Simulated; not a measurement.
**MnPt3 (slab): density, localisation and related maps**

The calculation's input:

```
crystal:
  lattice:
    - [3.9266235736, 0.0, 0.0]
    - [0.0, 3.9266235736, 0.0]
    - [0.0, 0.0, 22.8899353604]
  atoms:
    - { symbol: Pt, position: [0.0, 0.5, 0.3713422457], spin: 0.16 }
    - { symbol: Pt, position: [0.5, 0.0, 0.3713422457], spin: 0.16 }
    - { symbol: Mn, position: [0.0, 0.0, 0.4571140819], spin: 4.17 }
    - { symbol: Pt, position: [0.5, 0.5, 0.4571140819], spin: 0.16 }
    - { symbol: Pt, position: [0.0, 0.5, 0.5428859181], spin: 0.16 }
    - { symbol: Pt, position: [0.5, 0.0, 0.5428859181], spin: 0.16 }
    - { symbol: Mn, position: [0.0, 0.0, 0.6286577543], spin: 4.17 }
    - { symbol: Pt, position: [0.5, 0.5, 0.6286577543], spin: 0.16 }
basis:
  ecutwfc: 420
kpoints:
  mp_grid: { grid: [7, 7, 1] }
hamiltonian:
  xc: pbe
scf:
  occupations: { method: gaussian, width: 0.1 }
output:
  forces: true
  eigenvalues: true
  populations: true
  write_density: true
  write_potential: true
  elf: true
  volumetric_format: npy
magnetization:
  spin_polarized: true
relax:
  adjacent_minimum: "off"
  f_tol: 0.03
  max_steps: 70
  constraints: [{ sites: [0, 1, 2, 3] }]
efield:
  axis: 3
  dipole_correction: true
  ramp_width: 0.04
```

Command:

```sh
dft run input.yaml --threads 2 --pin off --max-ram 5120MiB --backend cpu --events-out ev --progress --plain --runs-dir out
```

Relaxed with some atoms or directions held in place (force components of up to 0.5 eV/Å remain); the SCF solution may not be the lowest one; the program warned that another magnetic order may lie lower; spin-polarised.

These are results of DFT PBE, scalar-relativistic, plane waves, PAW, not measurements.

In a PAW calculation such maps are meaningful between the atoms, not at the nuclei.

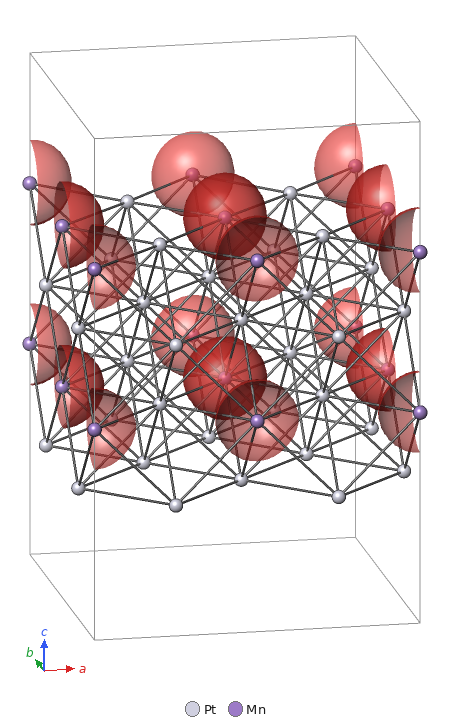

Figure 1. Isosurface of the magnetisation density (up minus down) at +0.15 e/Å³ (red), seen slightly off an axis. Sticks mark near contacts.

### Which atoms carry the moments, and with what signs?

The largest spin moments sit on Mn: +4.1 μB and +3.9 μB in one cell of 8 atoms, with smaller moments on other sites: Pt (up to +0.21 μB): parallel moments (a ferromagnetic arrangement) in this solution. The cell of the calculation (8 atoms) carries 9.6 μB of net spin moment.

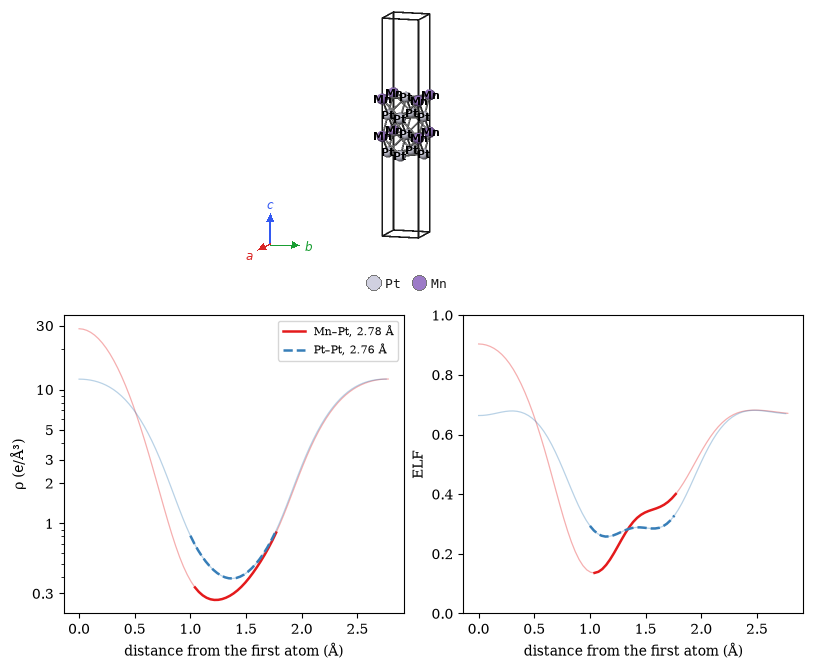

Figure 2. Valence pseudo-density and ELF along straight lines between neighbouring atoms. Thin, pale parts lie inside the atomic spheres. The structure is drawn too.

### What can be read from the curves?

Mn–Pt (2.78 Å): ρ is about 0.3 e/Å³ halfway, with its minimum of 0.27 e/Å³ about 1.2 Å from Mn; the ELF is about 0.30 at the midpoint.
Pt–Pt (2.76 Å): ρ at the midpoint is about 0.39 e/Å³; the ELF is about 0.30 at the midpoint: no localised pair shows between them.

Time and hardware: a run of the PBE relaxation behind this (8 atoms in its input) took 64 s of wall time on 2 threads of Intel Xeon 6975P-C (Granite Rapids), with a peak memory of 1 GiB. The host was shared with other jobs. The program was a development build.
